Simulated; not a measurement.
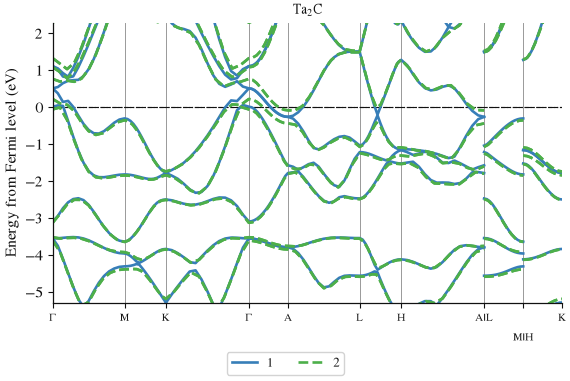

Band structures of Ta2C, space group P-3m1 (No. 164), 3 atoms in the cell, by two methods on the same cell. Each is counted from its own Fermi level.

**Which curve is which? The methods: PBE+SOC, PBE.**

1 is PBE; 2 is PBE+SOC. PBE gives a metal and PBE+SOC gives a metal. Spin-orbit coupling splits levels that are degenerate without it.

Settings. PBE: DFT PBE, scalar-relativistic, plane waves, PAW, no spin polarisation, 18×18×10 k mesh, 420 eV cutoff, Gaussian smearing of 0.1 eV. PBE+SOC: DFT PBE, spin-orbit coupling, plane waves, PAW, 18×18×10 k mesh, 420 eV cutoff, Gaussian smearing of 0.1 eV.

Of two timed runs behind this (inputs of 3 atoms), the shorter needed 49 s of wall time and the longer 71 s, on one thread of Intel Xeon Platinum 8488C (Sapphire Rapids). The hosts were shared, and the program was a development build.
